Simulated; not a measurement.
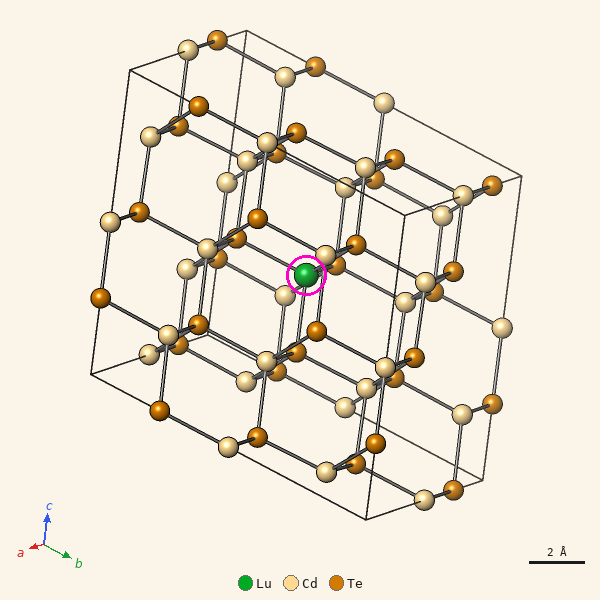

The crystal in a ball-and-stick representation, seen slightly off an axis. The edges of the supercell are marked. The host is CdTe, in a cell of 32 sites, and the cell is neutral. A ring marks the defect's site.

What imperfection does the supercell contain?

Lutetium on a cadmium site (a substitutional impurity). It is bonded to four Te in a tetrahedral arrangement at about 2.9 Å.

The atoms were relaxed in the host's cell with DFT PBE, scalar-relativistic, plane waves, PAW.

Time and hardware: the PBE relaxation behind this (32 atoms in its input) took 5.9 min (wall time) on 8 threads of Arm Neoverse V1, with a peak memory of 7.1 GiB. The machine was shared, and the program was a development build.
